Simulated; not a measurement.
## Ti$_{3}$O: band-structure calculation (part 1 of 2)

System: Ti$_{3}$O (P312, 24 atoms in the cell).
Method: DFT r2SCAN, scalar-relativistic, plane waves, PAW, no spin polarisation.

The structure derives from a Materials Project entry. Figures and captions count atoms from 1; the log counts them from 0 in places.

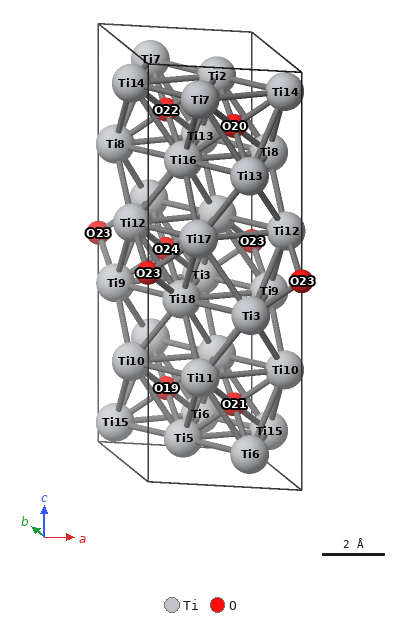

**Figure 1.** The structure as given in the input (ball-and-stick view of the cell of the calculation, seen slightly off an axis; atoms are numbered from 1 in the order of the input). An atom can appear more than once, as a periodic image. Near neighbours in the periodic cell (some may lie outside the picture): Ti has 2 O at 2.11 Å and 12 Ti at 2.78 to 3.06 Å; O has 6 Ti at 2.11 Å.

Input
```yaml
crystal:
  lattice:
    - [5.1309347363, 0.0, 0.0]
    - [-2.5654673682, 4.4435198268, 0.0]
    - [0.0, 0.0, 14.2215616768]
  atoms:
    - { symbol: Ti, position: [0.6609236633, 0.6604154678, 0.2553386739] }
    - { symbol: Ti, position: [0.6614612399, 0.6613971221, 0.9212943396] }
    - { symbol: Ti, position: [0.667227121, 0.9939574569, 0.4116865486] }
    - { symbol: Ti, position: [0.667227121, 0.6732696641, 0.5883134514] }
    - { symbol: Ti, position: [0.3386028779, 0.3385387601, 0.0787056604] }
    - { symbol: Ti, position: [0.6614612399, 6.41178e-05, 0.0787056604] }
    - { symbol: Ti, position: [0.3386028779, 6.41178e-05, 0.9212943396] }
    - { symbol: Ti, position: [0.9994918045, 0.6604154678, 0.7446613261] }
    - { symbol: Ti, position: [0.0060425431, 0.6732696641, 0.4116865486] }
    - { symbol: Ti, position: [0.9994918045, 0.3390763367, 0.2553386739] }
    - { symbol: Ti, position: [0.3395845322, 0.0005081955, 0.2553386739] }
    - { symbol: Ti, position: [0.0060425431, 0.332772879, 0.5883134514] }
    - { symbol: Ti, position: [0.6609236633, 0.0005081955, 0.7446613261] }
    - { symbol: Ti, position: [0.9999358822, 0.3385387601, 0.9212943396] }
    - { symbol: Ti, position: [0.9999358822, 0.6613971221, 0.0787056604] }
    - { symbol: Ti, position: [0.3395845322, 0.3390763367, 0.7446613261] }
    - { symbol: Ti, position: [0.3267303359, 0.9939574569, 0.5883134514] }
    - { symbol: Ti, position: [0.3267303359, 0.332772879, 0.4116865486] }
    - { symbol: O, position: [0.3333333333, 0.6666666667, 0.1667934365] }
    - { symbol: O, position: [0.6666666667, 0.3333333333, 0.8330758312] }
    - { symbol: O, position: [0.6666666667, 0.3333333333, 0.1669241688] }
    - { symbol: O, position: [0.3333333333, 0.6666666667, 0.8332065635] }
    - { symbol: O, position: [0.0, 0.0, 0.5] }
    - { symbol: O, position: [0.3333333333, 0.6666666667, 0.5] }
basis:
  ecutwfc: 500
kpoints:
  mp_grid: { grid: [12, 12, 4] }
  band_path:
    path:
      - [[0.0, 0.0, 0.0], [0.5, 0.0, 0.0], [0.33333333, 0.33333333, 0.0], [0.0, 0.0, 0.0], [0.0, 0.0, 0.5], [0.5, 0.0, 0.5], [0.33333333, 0.33333333, 0.5], [0.0, 0.0, 0.5]]
      - [[0.5, 0.0, 0.5], [0.5, 0.0, 0.0]]
      - [[0.33333333, 0.33333333, 0.5], [0.33333333, 0.33333333, 0.0], [0.33333333, 0.33333333, -0.5]]
    npoints: 10
hamiltonian:
  xc: r2scan
scf:
  occupations: { method: gaussian, width: 0.1 }
  n_extra_bands: 60
output:
  forces: true
  stress: true
  eigenvalues: true
  populations: true
  dos: { projected: true, de: 0.02, nscf_kmesh: { grid: [18, 18, 6] } }
  bader: false
  write_density: true
  write_potential: true
  elf: true
  volumetric_format: npy
```

Hardware: 4 threads of Intel Xeon (Sapphire Rapids), 32 GiB of memory available, shared host.

Launch command:
```bash
dft run input.yaml --threads 4 --pin off --max-ram 10240MiB --backend cpu --events-out ev --progress --plain --runs-dir out
```

The program's output
```
scf.n_extra_bands = 60 over 126 filled bands (N_el = 252.0): the run solves 186 bands
Engine: dft, x86_64-unknown-linux-gnu
Pseudopotentials: kind: paw
Pseudopotential: Ti, paw, valence charge 12, recommended cutoff 500 eV (meta_gga), Ti.paw
Pseudopotential: O, paw, valence charge 6, recommended cutoff 500 eV (meta_gga), O.paw
Functional definition: r2SCAN
  parameter k0 = 0.174
  parameter k1 = 0.065
  parameter a1 = 4.9479
  exchange = r2scan_x(k0 = k0, k1 = k1, a1 = a1)
  correlation = r2scan_c
Crystal: 24 atoms, lattice volume = 324.243 Å³
Basis set: ecut = 500 eV, 8283 PW (Γ), exchange–correlation on 160×160×432 points (64 copies of the dense FFT grid, shifted against one another)
Bands: 186, of which v1, the nominal top of the filled ones, is band 126 counted from 1 (125 counted from 0)
Symmetry: 6 space group operations
Space group: P312 (ITA 149), of the structure as read, at distance tolerance 6.9e-5 Å
k-points: 69 of 576 (time reversal used)
Non-local potential: Ti, projectors of the file, l = 0: 3, l = 1: 2, l = 2: 3, l = 3: 1
Non-local potential: O, projectors of the file, l = 0: 2, l = 1: 2, l = 2: 1
PAW form: soft (Blöchl's): semilocal exchange-correlation on the pseudo side does not see the compensation charge
PAW frozen core: Ti, regenerated for the run's functional (the file was generated under x = pbe(κ = 0.804, μ = 0.2195149727645171), c = pbe(β = 0.06672455060314922))
PAW frozen core: O, regenerated for the run's functional (the file was generated under x = pbe(κ = 0.804, μ = 0.2195149727645171), c = pbe(β = 0.06672455060314922))
PAW one-centre angular grid: Ti, 590 points (default); XC on 160 Gauss nodes
PAW one-centre angular grid: O, 302 points (default); XC on 160 Gauss nodes
Initial density: superposition of atomic densities (neutral atoms: chi_scale 0, normalization atom), corrected by the library's trained network
Initial wavefunctions: pseudopotential atomic-orbital guess
Functional: x = r2scan, c = r2scan; τ floored in thin density (d = 2e-4 eV/Å³)
SCF iter   1: F=—  HF=-48510.650621 eV  |F-HF|=—  |Δ(HF+E_count)|=         —  Δρ=1.98e-2  dr2=1.24e0  dr2_τ=7.36e-1  ethr=1.77e-3  ⟨swp⟩=4.3  Hψ=45383  notcnv=0  defer=11
preconditioner: auto → Kerker (q_TF=auto, 2.616 Å⁻¹)  [metal: Δε(μ)=0.003 eV  Ē_g=6.211 eV  σ=0.100 eV  W_gap=0.02  n_scr=94 (ndim 8)  ℏωp=20.2 eV  f_vac=0.000  D(μ)=12.39/eV (n_scr^D=106)]
SCF iter   2: F=—  HF=-48511.376306 eV  |F-HF|=—  |Δ(HF+E_count)|=   7.26e-1  Δρ=7.23e-3  dr2=1.49e-1  dr2_τ=1.75e-2  ethr=4.90e-4  ⟨swp⟩=2.0  Hψ=19256  notcnv=0  defer=3376
SCF iter   3: F=—  HF=-48511.379081 eV  |F-HF|=—  |Δ(HF+E_count)|=   2.77e-3  Δρ=3.43e-3  dr2=3.01e-2  dr2_τ=2.29e-3  ethr=5.91e-5  ⟨swp⟩=2.0  Hψ=12795  notcnv=0  defer=3376
SCF iter   4: F=—  HF=-48511.388478 eV  |F-HF|=—  |Δ(HF+E_count)|=   9.40e-3  Δρ=2.17e-3  dr2=4.97e-2  dr2_τ=1.21e-3  ethr=1.19e-5  ⟨swp⟩=2.0  Hψ=13154  notcnv=0  defer=3376
SCF iter   5: F=—  HF=-48511.386433 eV  |F-HF|=—  |Δ(HF+E_count)|=   2.04e-3  Δρ=6.70e-4  dr2=1.98e-3  dr2_τ=7.90e-5  ethr=1.19e-5  ⟨swp⟩=2.0  Hψ=11140  notcnv=0  defer=3376
SCF iter   6: F=—  HF=-48511.386522 eV  |F-HF|=—  |Δ(HF+E_count)|=   8.85e-5  Δρ=4.81e-4  dr2=9.70e-4  dr2_τ=9.39e-5  ethr=7.87e-7  ⟨swp⟩=2.0  Hψ=13206  notcnv=0  defer=3376
SCF iter   7: F=—  HF=-48511.386379 eV  |F-HF|=—  |Δ(HF+E_count)|=   1.42e-4  Δρ=1.84e-4  dr2=1.42e-4  dr2_τ=4.37e-6  ethr=3.85e-7  ⟨swp⟩=2.0  Hψ=11346  notcnv=0  defer=3376
SCF iter   8: F=—  HF=-48511.386381 eV  |F-HF|=—  |Δ(HF+E_count)|=   1.20e-6  Δρ=7.87e-5  dr2=5.53e-5  dr2_τ=1.87e-6  ethr=5.65e-8  ⟨swp⟩=2.0  Hψ=13223  notcnv=0  defer=3376
SCF iter   9: F=—  HF=-48511.386659 eV  |F-HF|=—  |Δ(HF+E_count)|=   2.78e-4  Δρ=3.11e-5  dr2=2.89e-6  dr2_τ=1.77e-7  ethr=2.20e-8  ⟨swp⟩=1.0  Hψ=12834  notcnv=0  defer=3376
SCF iter  10: F=—  HF=-48511.386659 eV  |F-HF|=—  |Δ(HF+E_count)|=   6.69e-8  Δρ=7.05e-6  dr2=1.62e-7  dr2_τ=1.57e-8  ethr=1.15e-9  ⟨swp⟩=2.0  Hψ=13154  notcnv=0  defer=3376
SCF iter  11: F=-48511.386659 eV  HF=-48511.386659 eV  |F-HF|=2.53e-8  |Δ(HF+E_count)|=   1.27e-8  Δρ=3.24e-6  dr2=3.87e-8  dr2_τ=3.97e-9  ethr=3.97e-11  ⟨swp⟩=12.0  Hψ=76502  notcnv=0
SCF 1 converged in 11 iterations: F = -48511.386659 eV  dr2 = 3.87e-8
  greatest PAW one-centre occupation: 1.001 electrons in one spin orbital (limit 2), on the Ti atom at site 15 (counted from 0), in its partial waves of l = 1
```

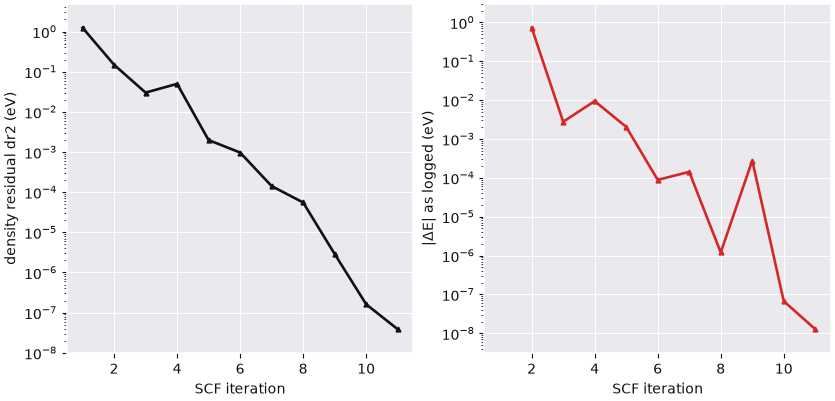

**Figure 2.** Convergence of the self-consistent field: density residual dr2 and size of the energy change against the SCF iteration. The residual falls almost steadily, with no more than small rises.

```
NSCF: frozen V_eff on 103 k-points
NSCF: frozen V_eff on 202 k-points
SCF converged after 11 iterations
Free energy (F): -48511.386659 eV
Harris-Foulkes:  -48511.386659 eV  (|F-HF|=2.53e-8)
Internal energy: -48511.323845 eV  (E = F + TS)
E sigma→0 (E₀):  -48511.355252 eV
Entropy (-TS):   -0.062814 eV (-2.617 meV/atom)
Fermi energy:    14.528830 eV
--- Per-component energies (eV) ---
  E_band       = -2831.102704
  E_kinetic    = 5985.752940
  E_local      = -15868.808440  (includes V_loc(G=0)·N_el)
  E_nonlocal   = 408.709810
  E_hartree    = 6469.631135
  E_xc         = -2125.470392
  E_vxc        = -3039.889542  (∫ρ·V_xc dr)
  E_paw        = -19979.621842  (= ΣΔE_a)
  E_vpaw       = -3459.835330  (= ΣTr[D̂ρ^β])
  E_aug_tail   = 0.007424  (compensation charges beyond the density's cutoff)
  E_vtau       = 203.702132  (kinetic-family band-sum trace: ∫τ·v_τ [+ j·A + Jᵃ·Aᵃ] dr)
  E_ewald      = -23396.770605
  E_core_change = -4.753874  (= ΣΔE_core)
  E_smearing   = -0.062814  (= −TS)
  E_closure    = 0.000000  (closes the sum)
  Σ components = -48511.386659   (vs F -48511.386659, Δ=0.00e0)
--- Forces (eV/Å), atoms counted from 1 ---
  atom   1  Ti     0.00008472    -0.00000705     0.00006204
  atom   2  Ti    -0.00004987     0.00007478     0.00002734
  atom   3  Ti     0.00001002     0.00009348     0.00008899
  atom   4  Ti     0.00008596    -0.00003806    -0.00008899
  atom   5  Ti    -0.00008970     0.00000580    -0.00002734
  atom   6  Ti     0.00003982    -0.00008058    -0.00002734
  atom   7  Ti    -0.00003982    -0.00008058     0.00002734
  atom   8  Ti    -0.00008472    -0.00000705    -0.00006204
  atom   9  Ti    -0.00008596    -0.00003806     0.00008899
  atom  10  Ti    -0.00004847    -0.00006985     0.00006204
  atom  11  Ti    -0.00003626     0.00007690     0.00006204
  atom  12  Ti    -0.00007594    -0.00005542    -0.00008899
  atom  13  Ti     0.00003626     0.00007690    -0.00006204
  atom  14  Ti     0.00008970     0.00000580     0.00002734
  atom  15  Ti     0.00004987     0.00007478    -0.00002734
  atom  16  Ti     0.00004847    -0.00006985    -0.00006204
  atom  17  Ti    -0.00001002     0.00009348    -0.00008899
  atom  18  Ti     0.00007594    -0.00005542     0.00008899
  atom  19  O      0.00000000     0.00000000    -0.00011120
  atom  20  O      0.00000000     0.00000000     0.00011457
  atom  21  O     -0.00000000     0.00000000    -0.00011457
  atom  22  O      0.00000000     0.00000000     0.00011120
  atom  23  O      0.00000000    -0.00000000     0.00000000
  atom  24  O     -0.00000000     0.00000000     0.00000000
  max |Σ_I F_I| component: 6.32e-17 eV/Å
--- Stress (GPa, compression-positive) ---
        0.000020      -0.000000      -0.000000
       -0.000000       0.000020      -0.000000
       -0.000000      -0.000000      -0.001407
  P = ⅓ Tr σ = -0.0005 GPa (-0.005 kbar)
--- Band table (eV; the first three rows and the last of 69) ---
  k-point 0: bands = ["-44.9070", "-44.8807", "-44.8787", "-44.8023", "-44.7973", "-44.7718", "-44.7652", "-44.7652", "-44.7645", "-44.7645", "-44.7610", "-44.7610", "-44.7588", "-44.7588", "-44.7544", "-44.7544", "-44.7539", "-44.7539", "-20.5541", "-20.3953", "-20.3848", "-20.3614", "-20.3170", "-20.3009", "-20.3009", "-20.2918", "-20.2918", "-20.2881", "-20.2361", "-20.2361", "-20.2086", "-20.2086", "-20.1886", "-20.1697", "-20.1578", "-20.1578", "-20.1185", "-20.1183", "-20.1183", "-20.1131",
      "-20.0887", "-20.0714", "-20.0344", "-20.0344", "-20.0050", "-19.9903", "-19.9661", "-19.9661", "-19.9575", "-19.9153", "-19.9153", "-19.9040", "-19.9040", "-19.8945", "-19.8662", "-19.8662", "-19.8623", "-19.8623", "-19.8615", "-19.8007", "-19.8007", "-19.7902", "-19.7902", "-19.7868", "-19.7868", "-19.7361", "-19.7337", "-19.7337", "-19.7276", "-19.7276", "-19.7067", "-19.7067", "-7.7411", "-7.7112", "-7.7006", "-7.4482", "-7.4323", "-7.4275", "6.4510", "6.4580",
      "6.6787", "6.6787", "6.6816", "6.6816", "6.7165", "6.7165", "6.7395", "7.3279", "7.3335", "7.3754", "7.4862", "7.4862", "7.4902", "7.4902", "7.5242", "7.5242", "9.5205", "10.6068", "10.6272", "12.3883", "12.4713", "12.7509", "12.8368", "12.8859", "13.0661", "13.0811", "13.0925", "13.0925", "13.2009", "13.2518", "13.2518", "13.4526", "13.4590", "13.4590", "13.5728", "13.5728", "13.6579", "13.6579", "13.6670", "13.6670",
      "13.7210", "13.7673", "13.8874", "14.3861", "14.3861", "14.5047", "14.5047", "14.6899", "14.6899", "15.1038", "15.1038", "15.1224", "15.1224", "15.2124", "15.2720", "15.2893", "15.4551", "15.4551", "16.0198", "16.0198", "16.0385", "16.0385", "16.2314", "16.2314", "16.3677", "16.3677", "16.4529", "16.4529", "16.4889", "16.4889", "16.5015", "16.5244", "16.5412", "16.5412", "16.5728", "16.5793", "16.7855", "16.7855", "16.7906", "16.7906",
      "16.9922", "17.1030", "17.1997", "17.3984", "17.4154", "17.4591", "17.4591", "17.4705", "17.4705", "17.5234", "17.5234", "17.6074", "17.6074", "17.6780", "17.6780", "17.6807", "17.6807", "17.7219", "17.7307", "17.9021", "17.9021", "17.9161", "17.9161", "18.0287", "18.1676", "18.3560"]
```
